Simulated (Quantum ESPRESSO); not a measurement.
Relaxation of cell and atoms, with input and output: PtSe2 (part 1 of 3)

- system: PtSe2 (P-3m1, 3 atoms in the cell)
- method: Kohn-Sham DFT of a periodic cell, PBEsol, PseudoDojo 0.4.1 SR PBEsol standard, no spin polarisation (Quantum ESPRESSO 7.5)

The structure derives from an entry of the Crystallography Open Database.

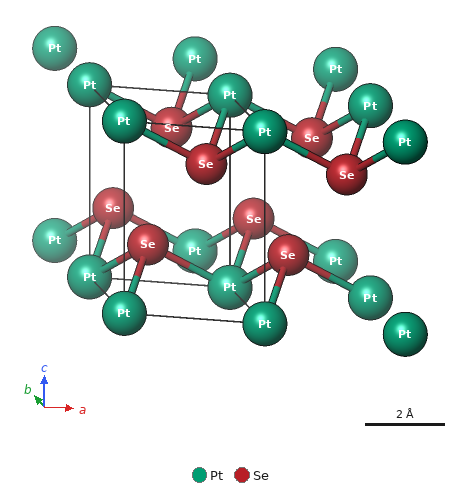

The structure as given in the input (ball-and-stick view of the cell of the calculation, repeated 2 × 2 × 1, seen slightly off an axis).

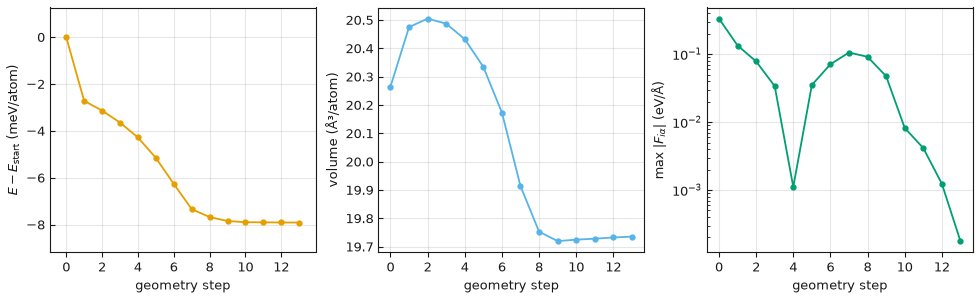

Progress of the relaxation, step by step (steps are counted from 0).

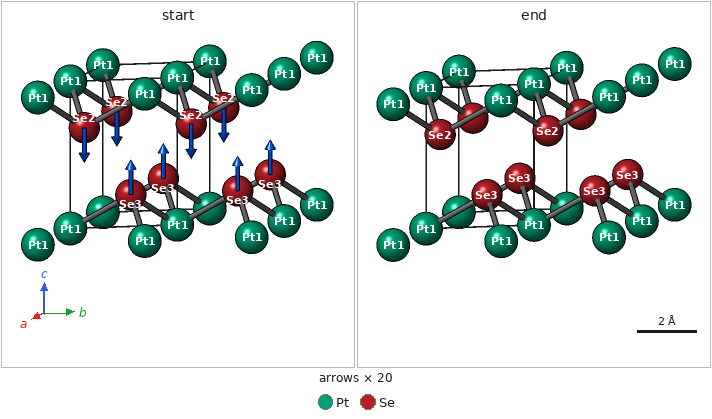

Before (left) and after (right) the relaxation, at one scale (ball-and-stick view of the cell of the calculation, repeated 2 × 2 × 1, seen slightly off an axis). The blue arrows give the displacements (without the part carried along by the change of the cell), magnified 20 times. The energy falls by 7.9 meV per atom in 13 geometry steps. The largest force component goes from 0.33 to 0.00018 eV/Å. The largest moves relative to the cell, 0.061 Å, are those of Se2 and Se3. Pt stays in place. Cell: a = b 3.724 → 3.758 Å (+0.9 %), c 5.062 → 4.841 Å (−4.4 %). Volume −2.6 %. Distances before and after: Pt1–Se2 2.495 → 2.515 Å. The space group stays P-3m1 (No. 164). (Atoms are counted from 1 in the order of the input.)

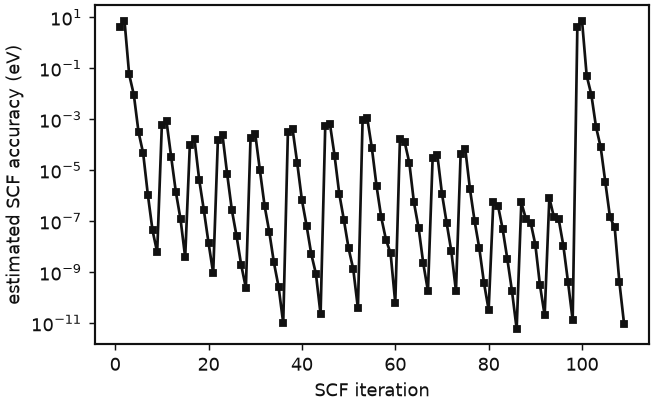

Convergence of the self-consistent field: estimated SCF accuracy against the iteration. The field takes 109 iterations in all.

The input that produced these results follows, with the program's output.

**The input**
```
&CONTROL
  calculation = 'vc-relax'
  prefix = 'pwscf'
  outdir = './tmp'
  pseudo_dir = './pseudo'
  tprnfor = .true.
  tstress = .true.
  disk_io = 'low'
  nstep = 40
  forc_conv_thr = 0.0004
  etot_conv_thr = 1d-05
/
&SYSTEM
  ibrav = 0
  nat = 3
  ntyp = 2
  ecutwfc = 86
  nbnd = 34
  occupations = 'smearing'
  smearing = 'fd'
  degauss = 0.00367493
/
&ELECTRONS
  conv_thr = 6d-10
  electron_maxstep = 120
  mixing_beta = 0.5
/
&IONS
  ion_dynamics = 'bfgs'
/
&CELL
  cell_dynamics = 'bfgs'
  press = 0
  press_conv_thr = 0.3
/
ATOMIC_SPECIES
Pt   195.0840 Pt.upf
Se    78.9710 Se.upf
CELL_PARAMETERS angstrom
   3.7240000000    0.0000000000    0.0000000000
  -1.8620000000    3.2250786037    0.0000000000
   0.0000000000    0.0000000000    5.0620000000
ATOMIC_POSITIONS crystal
Pt     0.0000000000    0.0000000000    0.0000000000
Se     0.6666666667    0.3333333333    0.7500000000
Se     0.3333333333    0.6666666667    0.2500000000
K_POINTS automatic
8 8 5 0 0 0
```

Launched with:
```bash
OMP_NUM_THREADS=1 pw.x -in pw.in > pw.out
```

**Output**
```
This program is part of the open-source Quantum ESPRESSO suite
     for quantum simulation of materials; please cite
         "P. Giannozzi et al., J. Phys.:Condens. Matter 21 395502 (2009);
         "P. Giannozzi et al., J. Phys.:Condens. Matter 29 465901 (2017);
         "P. Giannozzi et al., J. Chem. Phys. 152 154105 (2020);
          URL
     in publications or presentations arising from this work. More details at

     Message from routine setup:
     using ibrav=0 with symmetry is DISCOURAGED, use correct ibrav instead

     G-vector sticks info
     --------------------
     sticks:   dense  smooth     PW     G-vecs:    dense   smooth      PW
     Sum        1159    1159    337                44151    44151    6643

     Using Slab Decomposition

     bravais-lattice index     =            0
     lattice parameter (alat)  =       7.0373  a.u.
     unit-cell volume          =     410.2690 (a.u.)^3
     number of atoms/cell      =            3
     number of atomic types    =            2
     number of electrons       =        50.00
     number of Kohn-Sham states=           34
     kinetic-energy cutoff     =      86.0000  Ry
     charge density cutoff     =     344.0000  Ry
     scf convergence threshold =      6.0E-10
     mixing beta               =       0.5000
     number of iterations used =            8  plain     mixing
     energy convergence thresh.=      1.0E-05
     force convergence thresh. =      4.0E-04
     press convergence thresh. =      3.0E-01
     Exchange-correlation= PBESOL
                           (   1   4  10   8   0   0   0)
     nstep                     =           40

     celldm(1)=   7.037340  celldm(2)=   0.000000  celldm(3)=   0.000000
     celldm(4)=   0.000000  celldm(5)=   0.000000  celldm(6)=   0.000000

     crystal axes: (cart. coord. in units of alat)
               a(1) = (   1.000000   0.000000   0.000000 )
               a(2) = (  -0.500000   0.866025   0.000000 )
               a(3) = (   0.000000   0.000000   1.359291 )

     reciprocal axes: (cart. coord. in units 2 pi/alat)
               b(1) = (  1.000000  0.577350 -0.000000 )
               b(2) = (  0.000000  1.154701  0.000000 )
               b(3) = (  0.000000 -0.000000  0.735678 )

     PseudoPot. # 1 for Pt read from file:
     Pt.upf
     Pseudo is Norm-conserving + core correction, Zval = 18.0
     Generated using ONCVPSP code by D. R. Hamann
     Using radial grid of 1358 points,  8 beta functions with:
                l(1) =   0
                l(2) =   0
                l(3) =   1
                l(4) =   1
                l(5) =   2
                l(6) =   2
                l(7) =   3
                l(8) =   3

     PseudoPot. # 2 for Se read from file:
     Se.upf
     Pseudo is Norm-conserving + core correction, Zval = 16.0
     Generated using ONCVPSP code by D. R. Hamann
     Using radial grid of 1198 points,  6 beta functions with:
                l(1) =   0
                l(2) =   0
                l(3) =   1
                l(4) =   1
                l(5) =   2
                l(6) =   2

     atomic species   valence    mass     pseudopotential
     Pt               18.00   195.08400     Pt( 1.00)
     Se               16.00    78.97100     Se( 1.00)

     12 Sym. Ops., with inversion, found

   Cartesian axes

     site n.     atom                  positions (alat units)
         1        Pt     tau(   1) = (   0.0000000   0.0000000   0.0000000  )
         2        Se     tau(   2) = (   0.5000000   0.2886751   1.0194683  )
         3        Se     tau(   3) = (  -0.0000000   0.5773503   0.3398228  )

     number of k points=    40  Fermi-Dirac smearing, width (Ry)=  0.0037
                       cart. coord. in units 2pi/alat
        k(    1) = (   0.0000000   0.0000000   0.0000000), wk =   0.0062500
        k(    2) = (   0.0000000   0.0000000   0.1471355), wk =   0.0125000
        k(    3) = (   0.0000000   0.0000000   0.2942710), wk =   0.0125000
        k(    4) = (   0.0000000   0.1443376   0.0000000), wk =   0.0375000
        k(    5) = (   0.0000000   0.1443376   0.1471355), wk =   0.0375000
        k(    6) = (   0.0000000   0.1443376   0.2942710), wk =   0.0375000
        k(    7) = (   0.0000000   0.2886751   0.0000000), wk =   0.0375000
        k(    8) = (   0.0000000   0.2886751   0.1471355), wk =   0.0375000
        k(    9) = (   0.0000000   0.2886751   0.2942710), wk =   0.0375000
        k(   10) = (   0.0000000   0.4330127   0.0000000), wk =   0.0375000
        k(   11) = (   0.0000000   0.4330127   0.1471355), wk =   0.0375000
        k(   12) = (   0.0000000   0.4330127   0.2942710), wk =   0.0375000
        k(   13) = (   0.0000000  -0.5773503   0.0000000), wk =   0.0187500
        k(   14) = (   0.0000000  -0.5773503   0.1471355), wk =   0.0375000
        k(   15) = (   0.0000000  -0.5773503   0.2942710), wk =   0.0375000
        k(   16) = (   0.1250000   0.2165064   0.0000000), wk =   0.0375000
        k(   17) = (   0.1250000   0.2165064   0.1471355), wk =   0.0750000
        k(   18) = (   0.1250000   0.2165064   0.2942710), wk =   0.0750000
        k(   19) = (   0.1250000   0.3608439   0.0000000), wk =   0.0750000
        k(   20) = (   0.1250000   0.3608439   0.1471355), wk =   0.0750000
        k(   21) = (   0.1250000   0.3608439   0.2942710), wk =   0.0750000
        k(   22) = (   0.1250000   0.5051815   0.0000000), wk =   0.0750000
        k(   23) = (   0.1250000   0.5051815   0.1471355), wk =   0.0750000
        k(   24) = (   0.1250000   0.5051815   0.2942710), wk =   0.0750000
        k(   25) = (   0.2500000   0.4330127   0.0000000), wk =   0.0375000
        k(   26) = (   0.2500000   0.4330127   0.1471355), wk =   0.0750000
        k(   27) = (   0.2500000   0.4330127   0.2942710), wk =   0.0750000
        k(   28) = (   0.2500000   0.5773503   0.0000000), wk =   0.0375000
        k(   29) = (   0.2500000   0.5773503   0.1471355), wk =   0.0750000
        k(   30) = (   0.2500000   0.5773503   0.2942710), wk =   0.0750000
        k(   31) = (   0.0000000   0.1443376  -0.1471355), wk =   0.0375000
        k(   32) = (   0.0000000   0.1443376  -0.2942710), wk =   0.0375000
        k(   33) = (   0.0000000   0.2886751  -0.1471355), wk =   0.0375000
        k(   34) = (   0.0000000   0.2886751  -0.2942710), wk =   0.0375000
        k(   35) = (   0.0000000   0.4330127  -0.1471355), wk =   0.0375000
        k(   36) = (   0.0000000   0.4330127  -0.2942710), wk =   0.0375000
        k(   37) = (  -0.1250000   0.3608439  -0.1471355), wk =   0.0750000
        k(   38) = (  -0.1250000   0.3608439  -0.2942710), wk =   0.0750000
        k(   39) = (  -0.1250000   0.5051815  -0.1471355), wk =   0.0750000
        k(   40) = (  -0.1250000   0.5051815  -0.2942710), wk =   0.0750000

     Dense  grid:    44151 G-vectors     FFT dimensions: (  45,  45,  60)

     Initial potential from superposition of free atoms

     starting charge      49.9997, renormalised to      50.0000
     Starting wfcs are   28 randomized atomic wfcs +    6 random wfcs

     Self-consistent Calculation

     iteration #  1     ecut=    86.00 Ry     beta= 0.50
     Davidson diagonalization with overlap
     ethr =  1.00E-02,  avg # of iterations =  5.8

     Threshold (ethr) on eigenvalues was too large:
     Diagonalizing with lowered threshold

     Davidson diagonalization with overlap
     ethr =  6.21E-04,  avg # of iterations =  1.2

     total energy              =    -745.50211818 Ry
     estimated scf accuracy    <       0.30856850 Ry

     iteration #  2     ecut=    86.00 Ry     beta= 0.50
     Davidson diagonalization with overlap
     ethr =  6.17E-04,  avg # of iterations =  2.4

     total energy              =    -745.55709067 Ry
     estimated scf accuracy    <       0.54727502 Ry

     iteration #  3     ecut=    86.00 Ry     beta= 0.50
     Davidson diagonalization with overlap
     ethr =  6.17E-04,  avg # of iterations =  2.0

     total energy              =    -745.63956510 Ry
     estimated scf accuracy    <       0.00418289 Ry

     iteration #  4     ecut=    86.00 Ry     beta= 0.50
     Davidson diagonalization with overlap
     ethr =  8.37E-06,  avg # of iterations =  4.7

     total energy              =    -745.63989489 Ry
     estimated scf accuracy    <       0.00066666 Ry

     iteration #  5     ecut=    86.00 Ry     beta= 0.50
     Davidson diagonalization with overlap
     ethr =  1.33E-06,  avg # of iterations =  2.1

     total energy              =    -745.63993880 Ry
     estimated scf accuracy    <       0.00002387 Ry

     iteration #  6     ecut=    86.00 Ry     beta= 0.50
     Davidson diagonalization with overlap
     ethr =  4.77E-08,  avg # of iterations =  2.9

     total energy              =    -745.63994478 Ry
     estimated scf accuracy    <       0.00000341 Ry

     iteration #  7     ecut=    86.00 Ry     beta= 0.50
     Davidson diagonalization with overlap
     ethr =  6.82E-09,  avg # of iterations =  2.0

     total energy              =    -745.63994546 Ry
     estimated scf accuracy    <       0.00000008 Ry

     iteration #  8     ecut=    86.00 Ry     beta= 0.50
     Davidson diagonalization with overlap
     ethr =  1.61E-10,  avg # of iterations =  3.6

     total energy              =    -745.63994548 Ry
     estimated scf accuracy    <          3.2E-09 Ry

     iteration #  9     ecut=    86.00 Ry     beta= 0.50
     Davidson diagonalization with overlap
     ethr =  6.39E-12,  avg # of iterations =  2.8

     End of self-consistent calculation

          k = 0.0000 0.0000 0.0000 (  5555 PWs)   bands (ev):

   -86.0429 -40.1796 -40.1796 -40.0905 -34.9562 -34.9562 -34.9541 -34.9541
   -34.9339 -34.9339 -34.9287 -34.9287 -34.9233 -34.9230  -2.0823   0.7602
     6.4348   7.1559   7.1559   9.6385   9.6385  11.0811  12.5911  12.5911
    14.0732  15.1166  15.1166  17.1538  17.7410  20.8995  20.8995  25.3857
    26.0000  26.0013

          k = 0.0000 0.0000 0.1471 (  5530 PWs)   bands (ev):

   -86.0429 -40.1796 -40.1796 -40.0905 -34.9562 -34.9562 -34.9541 -34.9541
   -34.9335 -34.9335 -34.9291 -34.9291 -34.9233 -34.9229  -1.9361   0.4103
     6.9596   7.1738   7.1738   9.6269   9.6269  11.0403  12.4250  12.4250
    13.2095  15.4067  15.4067  17.4656  18.6044  20.7626  20.7626  24.2739
    24.4751  24.4751

          k = 0.0000 0.0000 0.2943 (  5566 PWs)   bands (ev):

   -86.0429 -40.1796 -40.1796 -40.0906 -34.9562 -34.9562 -34.9541 -34.9541
   -34.9327 -34.9327 -34.9300 -34.9300 -34.9234 -34.9229  -1.5951  -0.2133
     7.2033   7.2033   7.9798   9.6099   9.6099  10.7885  12.0963  12.1930
    12.1930  15.8826  15.8826  18.1945  19.7357  20.4487  20.4487  22.7974
    23.3947  23.6043

          k = 0.0000 0.1443 0.0000 (  5538 PWs)   bands (ev):

   -86.0429 -40.1810 -40.1800 -40.0904 -34.9561 -34.9559 -34.9544 -34.9541
   -34.9336 -34.9334 -34.9293 -34.9288 -34.9232 -34.9230  -1.9062   0.6815
     6.6419   7.2676   7.2813   9.3802   9.5220  10.7278  12.0712  12.4220
    13.5555  14.9244  15.1670  18.1871  18.6870  20.4284  21.4592  23.3727
    24.1467  24.2203

          k = 0.0000 0.1443 0.1471 (  5540 PWs)   bands (ev):

   -86.0429 -40.1810 -40.1800 -40.0905 -34.9561 -34.9559 -34.9544 -34.9541
   -34.9335 -34.9328 -34.9299 -34.9289 -34.9233 -34.9229  -1.7660   0.3837
     6.8152   7.2536   7.5583   9.2960   9.5302  10.6919  11.7913  12.6109
    13.7127  14.8081  14.8373  18.2948  18.7640  20.7204  21.8651  22.2773
    23.9816  24.9110

          k = 0.0000 0.1443 0.2943 (  5531 PWs)   bands (ev):

   -86.0429 -40.1810 -40.1800 -40.0905 -34.9561 -34.9559 -34.9544 -34.9541
   -34.9328 -34.9321 -34.9306 -34.9297 -34.9233 -34.9229  -1.4303  -0.1873
     7.0162   7.2859   8.1281   9.2840   9.4904  10.7177  11.3796  12.4057
    13.1477  14.9860  15.1752  18.5017  19.3225  21.1302  21.5370  21.6022
    23.5841  23.9750

          k = 0.0000 0.2887 0.0000 (  5534 PWs)   bands (ev):

   -86.0429 -40.1845 -40.1810 -40.0902 -34.9557 -34.9554 -34.9551 -34.9543
   -34.9330 -34.9325 -34.9305 -34.9292 -34.9231 -34.9230  -1.4199   0.4805
     7.1445   7.5376   7.6559   8.4141   9.3613  10.1778  11.5389  11.8333
    12.3581  14.9507  15.4626  18.3851  19.9856  21.2968  21.8270  21.9895
    23.1437  23.8317

          k = 0.0000 0.2887 0.1471 (  5544 PWs)   bands (ev):

   -86.0429 -40.1845 -40.1810 -40.0902 -34.9558 -34.9553 -34.9552 -34.9542
   -34.9332 -34.9321 -34.9308 -34.9290 -34.9231 -34.9229  -1.3125   0.3274
     6.7652   7.4750   7.9857   8.3770   9.4215  10.2021  11.8479  12.1513
    13.3798  13.8723  14.7911  17.8206  19.3682  21.3973  22.8451  22.9054
    23.8489  24.1699

          k = 0.0000 0.2887 0.2943 (  5523 PWs)   bands (ev):

   -86.0429 -40.1845 -40.1810 -40.0903 -34.9558 -34.9554 -34.9551 -34.9542
   -34.9326 -34.9317 -34.9313 -34.9296 -34.9231 -34.9228  -1.0095  -0.0990
     6.7693   7.4825   7.7722   8.8863   9.3798  10.2623  12.2095  12.2973
    12.7522  13.9379  14.5843  17.6857  19.5170  21.4070  23.0497  23.1280
    23.9279  24.0891

          k = 0.0000 0.4330 0.0000 (  5512 PWs)   bands (ev):

   -86.0428 -40.1880 -40.1820 -40.0900 -34.9560 -34.9553 -34.9547 -34.9544
   -34.9328 -34.9323 -34.9304 -34.9297 -34.9230 -34.9229  -0.7665   0.2079
     6.7784   7.7640   8.0160   8.5954   9.5186   9.9580  10.8531  10.9816
    11.3143  14.5352  15.8482  18.2784  19.8066  20.8799  21.2821  23.0884
    24.7863  25.6491

          k = 0.0000 0.4330 0.1471 (  5528 PWs)   bands (ev):
```

The PBEsol cell relaxation behind this (3 atoms in its input) took 28 min of wall time on one thread of Arm Neoverse V1. The host was shared, so the time is rough.
